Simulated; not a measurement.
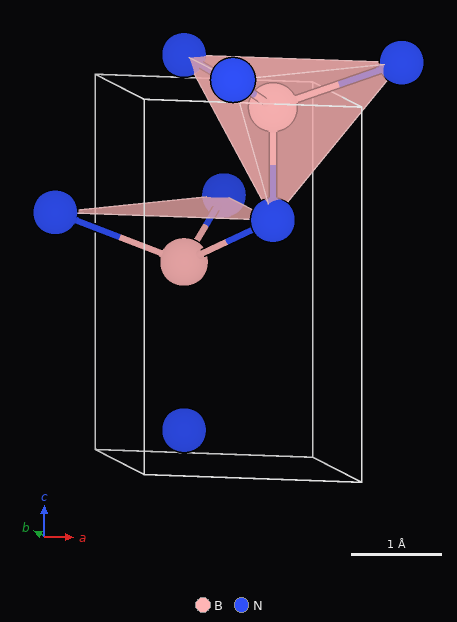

**Figure 1.** The structure as given in the input (polyhedral view of the cell of the calculation, seen slightly off an axis; polyhedra are completed across the faces of the cell). An atom can appear more than once, as a periodic image.

Run report: BN, single-point calculation

- system: BN (P3m1, 4 atoms in the cell)
- method: DFT, PBE, plane waves, PAW, no spin polarisation

The structure derives from a Materials Project entry. Some settings of this run were made unusual or wrong on purpose.

**The input**
```yaml
crystal:
  lattice:
    - [2.554580096, 0.0, 0.0]
    - [-1.277290048, 2.2123312591, 0.0]
    - [0.0, 0.0, 4.2245145352]
  atoms:
    - { symbol: B, position: [0.6666666667, 0.3333333333, 0.9706095087] }
    - { symbol: B, position: [0.3333333333, 0.6666666667, 0.5290022007] }
    - { symbol: "N", position: [0.6666666667, 0.3333333333, 0.6695779434] }
    - { symbol: "N", position: [0.3333333333, 0.6666666667, 0.0808103472] }
basis:
  ecutwfc: 420
kpoints:
  mp_grid: { grid: [12, 12, 6] }
hamiltonian:
  xc: pbe
scf:
  occupations: { method: gaussian, width: 0.05 }
  mixing: { algorithm: anderson, beta: 0.005, ndim: 1 }
  max_iter: 50
output:
  forces: true
  eigenvalues: true
  stress: true
```

Launched with:
```bash
dft run input.yaml --threads 2 --pin off --max-ram 5120MiB --backend cpu --events-out ev --progress --plain --runs-dir out
```

**Log**
```
Engine: dft, x86_64-unknown-linux-gnu
Pseudopotentials: kind: paw
Pseudopotential: B, paw, valence charge 3, recommended cutoff 420 eV (normal), B.paw
Pseudopotential: N, paw, valence charge 5, recommended cutoff 420 eV (normal), N.paw
Functional definition: PBE
  parameter kappa = 0.804
  parameter beta = 0.06672455060314922
  exchange = pbe_x(kappa = kappa, mu = beta*pi^2/3)
  correlation = pbe_c(beta = beta)
Crystal: 4 atoms, lattice volume = 23.875 Å³
Basis set: ecut = 420 eV, 465 PW (Γ), exchange–correlation on 36×36×60 points (8 copies of the dense FFT grid, shifted against one another)
Bands: 12, of which v1, the nominal top of the filled ones, is band 8 counted from 1 (7 counted from 0)
Symmetry: 6 space group operations
Space group: P3m1 (ITA 156), of the structure as read, at distance tolerance 2.9e-5 Å
k-points: 100 of 864 (time reversal used)
Non-local potential: B, projectors of the file, l = 0: 2, l = 1: 2, l = 2: 1
Non-local potential: N, projectors of the file, l = 0: 2, l = 1: 2, l = 2: 1
PAW form: soft (Blöchl's): semilocal exchange-correlation on the pseudo side does not see the compensation charge
PAW one-centre angular grid: B, 110 points (default); XC on 64 Gauss nodes
PAW one-centre angular grid: N, 110 points (default); XC on 64 Gauss nodes
Initial density: superposition of atomic densities (neutral atoms: chi_scale 0, normalization atom), corrected by the library's trained network
Initial wavefunctions: pseudopotential atomic-orbital guess
Functional: x = pbe(κ = 0.804, μ = 0.2195149727645171), c = pbe(β = 0.06672455060314922)
SCF iter   1: F=—  HF=-1081.919989 eV  |F-HF|=—  |Δ(HF+E_count)|=         —  Δρ=9.20e-3  dr2=1.68e-2  ethr=1.77e-3  ⟨swp⟩=6.3  Hψ=7094  notcnv=0
preconditioner: auto → none  [insulator: Δε(μ)=4.468 eV  Ē_g=16.736 eV  σ=0.050 eV  W_gap=1.00  n_scr=2 (ndim 1)  ℏωp=30.4 eV  f_vac=0.000  D(μ)=0.00/eV (n_scr^D=0)  ε∞_Penn≈4.3]
SCF iter   2: F=—  HF=-1081.919943 eV  |F-HF|=—  |Δ(HF+E_count)|=   4.60e-5  Δρ=9.13e-3  dr2=1.63e-2  ethr=1.05e-4  ⟨swp⟩=1.0  Hψ=2000  notcnv=0
SCF iter   3: F=—  HF=-1081.919849 eV  |F-HF|=—  |Δ(HF+E_count)|=   9.44e-5  Δρ=9.05e-3  dr2=1.59e-2  ethr=1.02e-4  ⟨swp⟩=1.0  Hψ=1200  notcnv=0
SCF iter   4: F=—  HF=-1081.919757 eV  |F-HF|=—  |Δ(HF+E_count)|=   9.17e-5  Δρ=8.97e-3  dr2=1.56e-2  ethr=9.95e-5  ⟨swp⟩=1.0  Hψ=1200  notcnv=0
SCF iter   5: F=—  HF=-1081.919668 eV  |F-HF|=—  |Δ(HF+E_count)|=   8.87e-5  Δρ=8.90e-3  dr2=1.52e-2  ethr=9.72e-5  ⟨swp⟩=1.0  Hψ=1200  notcnv=0
SCF iter   6: F=—  HF=-1081.919582 eV  |F-HF|=—  |Δ(HF+E_count)|=   8.60e-5  Δρ=8.82e-3  dr2=1.48e-2  ethr=9.50e-5  ⟨swp⟩=1.0  Hψ=1200  notcnv=0
SCF iter   7: F=—  HF=-1081.919498 eV  |F-HF|=—  |Δ(HF+E_count)|=   8.44e-5  Δρ=8.74e-3  dr2=1.45e-2  ethr=9.28e-5  ⟨swp⟩=1.0  Hψ=1200  notcnv=0
SCF iter   8: F=—  HF=-1081.919416 eV  |F-HF|=—  |Δ(HF+E_count)|=   8.16e-5  Δρ=8.67e-3  dr2=1.42e-2  ethr=9.07e-5  ⟨swp⟩=1.0  Hψ=1200  notcnv=0
SCF iter   9: F=—  HF=-1081.919337 eV  |F-HF|=—  |Δ(HF+E_count)|=   7.87e-5  Δρ=8.60e-3  dr2=1.39e-2  ethr=8.86e-5  ⟨swp⟩=1.0  Hψ=1200  notcnv=0
SCF iter  10: F=—  HF=-1081.919261 eV  |F-HF|=—  |Δ(HF+E_count)|=   7.66e-5  Δρ=8.52e-3  dr2=1.35e-2  ethr=8.66e-5  ⟨swp⟩=1.0  Hψ=1200  notcnv=0
SCF iter  11: F=—  HF=-1081.919187 eV  |F-HF|=—  |Δ(HF+E_count)|=   7.43e-5  Δρ=8.45e-3  dr2=1.32e-2  ethr=8.46e-5  ⟨swp⟩=1.0  Hψ=1200  notcnv=0
SCF iter  12: F=—  HF=-1081.919115 eV  |F-HF|=—  |Δ(HF+E_count)|=   7.20e-5  Δρ=8.38e-3  dr2=1.29e-2  ethr=8.27e-5  ⟨swp⟩=1.0  Hψ=1200  notcnv=0
SCF iter  13: F=—  HF=-1081.919044 eV  |F-HF|=—  |Δ(HF+E_count)|=   7.03e-5  Δρ=8.31e-3  dr2=1.26e-2  ethr=8.09e-5  ⟨swp⟩=1.0  Hψ=1200  notcnv=0
SCF iter  14: F=—  HF=-1081.918976 eV  |F-HF|=—  |Δ(HF+E_count)|=   6.84e-5  Δρ=8.24e-3  dr2=1.24e-2  ethr=7.91e-5  ⟨swp⟩=1.0  Hψ=1200  notcnv=0
SCF iter  15: F=—  HF=-1081.918909 eV  |F-HF|=—  |Δ(HF+E_count)|=   6.64e-5  Δρ=8.17e-3  dr2=1.21e-2  ethr=7.73e-5  ⟨swp⟩=1.0  Hψ=1200  notcnv=0
SCF iter  16: F=—  HF=-1081.918846 eV  |F-HF|=—  |Δ(HF+E_count)|=   6.39e-5  Δρ=8.11e-3  dr2=1.18e-2  ethr=7.56e-5  ⟨swp⟩=1.0  Hψ=1200  notcnv=0
SCF iter  17: F=—  HF=-1081.918783 eV  |F-HF|=—  |Δ(HF+E_count)|=   6.26e-5  Δρ=8.04e-3  dr2=1.16e-2  ethr=7.39e-5  ⟨swp⟩=1.0  Hψ=1200  notcnv=0
SCF iter  18: F=—  HF=-1081.918723 eV  |F-HF|=—  |Δ(HF+E_count)|=   6.04e-5  Δρ=7.98e-3  dr2=1.13e-2  ethr=7.23e-5  ⟨swp⟩=1.0  Hψ=1200  notcnv=0
SCF iter  19: F=—  HF=-1081.918665 eV  |F-HF|=—  |Δ(HF+E_count)|=   5.80e-5  Δρ=7.91e-3  dr2=1.11e-2  ethr=7.07e-5  ⟨swp⟩=1.0  Hψ=1200  notcnv=0
SCF iter  20: F=—  HF=-1081.918608 eV  |F-HF|=—  |Δ(HF+E_count)|=   5.70e-5  Δρ=7.85e-3  dr2=1.08e-2  ethr=6.92e-5  ⟨swp⟩=1.0  Hψ=1200  notcnv=0
SCF iter  21: F=—  HF=-1081.918553 eV  |F-HF|=—  |Δ(HF+E_count)|=   5.50e-5  Δρ=7.78e-3  dr2=1.06e-2  ethr=6.77e-5  ⟨swp⟩=1.0  Hψ=1200  notcnv=0
SCF iter  22: F=—  HF=-1081.918499 eV  |F-HF|=—  |Δ(HF+E_count)|=   5.33e-5  Δρ=7.72e-3  dr2=1.04e-2  ethr=6.62e-5  ⟨swp⟩=1.0  Hψ=1200  notcnv=0
SCF iter  23: F=—  HF=-1081.918447 eV  |F-HF|=—  |Δ(HF+E_count)|=   5.24e-5  Δρ=7.66e-3  dr2=1.01e-2  ethr=6.48e-5  ⟨swp⟩=1.0  Hψ=1200  notcnv=0
SCF iter  24: F=—  HF=-1081.918397 eV  |F-HF|=—  |Δ(HF+E_count)|=   5.02e-5  Δρ=7.60e-3  dr2=9.93e-3  ethr=6.34e-5  ⟨swp⟩=1.0  Hψ=1200  notcnv=0
SCF iter  25: F=—  HF=-1081.918347 eV  |F-HF|=—  |Δ(HF+E_count)|=   4.95e-5  Δρ=7.54e-3  dr2=9.72e-3  ethr=6.21e-5  ⟨swp⟩=1.0  Hψ=1200  notcnv=0
SCF iter  26: F=—  HF=-1081.918299 eV  |F-HF|=—  |Δ(HF+E_count)|=   4.80e-5  Δρ=7.48e-3  dr2=9.52e-3  ethr=6.08e-5  ⟨swp⟩=1.0  Hψ=1200  notcnv=0
SCF iter  27: F=—  HF=-1081.918252 eV  |F-HF|=—  |Δ(HF+E_count)|=   4.72e-5  Δρ=7.42e-3  dr2=9.32e-3  ethr=5.95e-5  ⟨swp⟩=1.0  Hψ=1200  notcnv=0
SCF iter  28: F=—  HF=-1081.918207 eV  |F-HF|=—  |Δ(HF+E_count)|=   4.48e-5  Δρ=7.37e-3  dr2=9.12e-3  ethr=5.82e-5  ⟨swp⟩=1.0  Hψ=1200  notcnv=0
SCF iter  29: F=—  HF=-1081.918163 eV  |F-HF|=—  |Δ(HF+E_count)|=   4.37e-5  Δρ=7.31e-3  dr2=8.93e-3  ethr=5.70e-5  ⟨swp⟩=1.0  Hψ=1200  notcnv=0
SCF iter  30: F=—  HF=-1081.918121 eV  |F-HF|=—  |Δ(HF+E_count)|=   4.24e-5  Δρ=7.25e-3  dr2=8.75e-3  ethr=5.58e-5  ⟨swp⟩=1.0  Hψ=1200  notcnv=0
SCF iter  31: F=—  HF=-1081.918045 eV  |F-HF|=—  |Δ(HF+E_count)|=   7.63e-5  Δρ=7.20e-3  dr2=8.57e-3  ethr=6.25e-6  ⟨swp⟩=1.0  Hψ=2800  notcnv=0
Mixer restart at iter 31: flushing history
iteration 31: the SCF's residuals had fallen too slowly under its mixing. It goes on by minimising its free energy, and can end on another state than longer mixing would; under `scf.algorithm: density_mixing` no SCF does so, but by `scf.convergence.dm_fallback`
SCF iter  32: F=—  HF=-1081.917084 eV  |F-HF|=—  |Δ(HF+E_count)|=   9.60e-4  Δρ=1.57e-3  dr2=6.89e-4  ethr=6.25e-6  ⟨swp⟩=3.0  Hψ=12046  notcnv=0
SCF iter  33: F=—  HF=-1081.916831 eV  |F-HF|=—  |Δ(HF+E_count)|=   2.53e-4  Δρ=5.64e-4  dr2=5.71e-5  ethr=4.31e-6  ⟨swp⟩=3.0  Hψ=5846  notcnv=0
SCF iter  34: F=—  HF=-1081.916813 eV  |F-HF|=—  |Δ(HF+E_count)|=   1.80e-5  Δρ=6.80e-5  dr2=1.34e-6  ethr=3.57e-7  ⟨swp⟩=2.0  Hψ=4972  notcnv=0
SCF iter  35: F=-1081.916812 eV  HF=-1081.916812 eV  |F-HF|=4.10e-8  |Δ(HF+E_count)|=   4.18e-7  Δρ=1.53e-5  dr2=4.98e-8  ethr=6.25e-10  ⟨swp⟩=3.0  Hψ=4998  notcnv=0
SCF iter  36: F=-1081.916812 eV  HF=-1081.916812 eV  |F-HF|=4.10e-8  |Δ(HF+E_count)|=  9.55e-12  Δρ=1.53e-5  dr2=4.98e-8  ethr=3.11e-10  ⟨swp⟩=3.0  Hψ=4826  notcnv=0
SCF 1 converged in 36 iterations: F = -1081.916812 eV  dr2 = 4.98e-8
  greatest PAW one-centre occupation: 0.810 electrons in one spin orbital (limit 2), on the N atom at site 2 (counted from 0), in its partial waves of l = 0
```

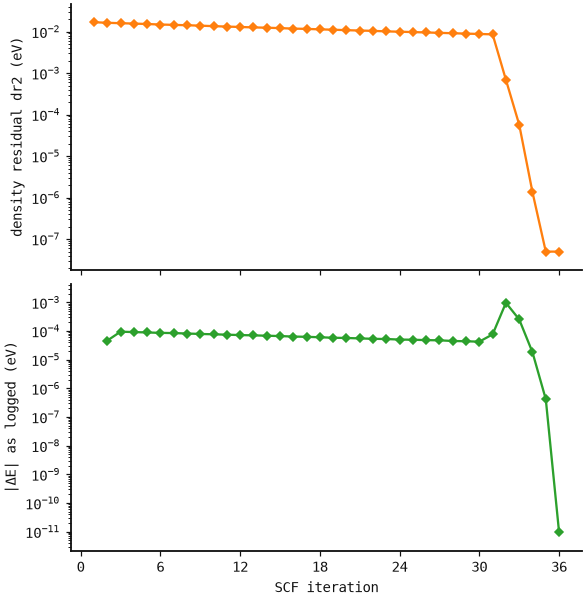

**Figure 2.** Convergence of the self-consistent field: density residual dr2 and size of the energy change against the SCF iteration. The residual lingers near 0.01 from about step 1 to 31 before it falls again.

```
SCF converged after 36 iterations
Free energy (F): -1081.916812 eV
Harris-Foulkes:  -1081.916812 eV  (|F-HF|=4.10e-8)
Internal energy: -1081.916812 eV  (E = F + TS)
E sigma→0 (E₀):  -1081.916812 eV
Fermi energy:    13.674229 eV
--- Per-component energies (eV) ---
  E_band       = 47.604168
  E_kinetic    = 376.193041
  E_local      = -413.225031  (includes V_loc(G=0)·N_el)
  E_nonlocal   = 115.690568
  E_hartree    = 124.038413
  E_xc         = -187.604382
  E_vxc        = -233.339377  (∫ρ·V_xc dr)
  E_paw        = -413.698899  (= ΣΔE_a)
  E_vpaw       = -45.790084  (= ΣTr[D̂ρ^β])
  E_aug_tail   = 0.000210  (compensation charges beyond the density's cutoff)
  E_ewald      = -683.310733
  E_smearing   = -0.000000  (= −TS)
  E_closure    = -0.000000  (closes the sum)
  Σ components = -1081.916812   (vs F -1081.916812, Δ=0.00e0)
--- Forces (eV/Å), atoms counted from 1 ---
  atom   1  B      0.00000000     0.00000000    11.77890286
  atom   2  B      0.00000000    -0.00000000    -2.04905787
  atom   3  N      0.00000000    -0.00000000   -16.22428392
  atom   4  N      0.00000000     0.00000000     6.49424650
  max |Σ_I F_I| component: 1.92e-4 eV/Å
--- Stress (GPa, compression-positive) ---
        4.497580       0.000000       0.000000
        0.000000       4.497580      -0.000000
        0.000000      -0.000000      95.598006
  P = ⅓ Tr σ = 34.8644 GPa (348.644 kbar)
--- Band table (eV; the first three rows and the last of 100) ---
  k-point 0: bands = ["-10.0573", "-4.6978", "0.2587", "8.1682", "8.1682", "10.4314", "11.4074", "11.4074", "17.7366", "19.0018", "19.0018", "20.2622"]
  k-point 1: bands = ["-9.9704", "-5.1426", "1.0041", "8.2259", "8.2259", "9.7744", "11.2988", "11.2988", "17.6069", "19.1264", "19.1264", "20.6100"]
  k-point 2: bands = ["-9.7705", "-5.8880", "2.5955", "8.2357", "8.3523", "8.3523", "11.0730", "11.0730", "17.4407", "19.4098", "19.4098", "21.1937"]
  k-point 99: bands = ["-5.4462", "-3.3521", "1.9345", "2.0223", "2.5970", "4.7346", "6.8585", "9.9403", "17.1333", "19.7444", "21.8630", "23.1879"]
```

**What the run reported**

| quantity | value |
| --- | --- |
| outcome | converged |
| space group (tolerance 0.01 Å) | P3m1 (156) |
| electrons treated | 16 |
| free energy | −1081.9168 eV |
| Fermi energy | 13.674 eV |
| gap on the k-point mesh | 4.53 eV |
| pressure | 34.86 GPa |
| largest force (length of the vector) | 16.224 eV/Å |
| hardware | 2 threads of Intel Xeon @ 2.50GHz (Skylake/Cascade Lake), 192 GiB of memory available, shared host |
| wall time | 8.8 s (CPU time 17 s) |
| peak memory | 0.41 GiB |

The input was spoiled on purpose: mixing far too weak (`scf.mixing`). It hardly changed the energy here: the run converged to that of the sound run within 1 meV per atom.
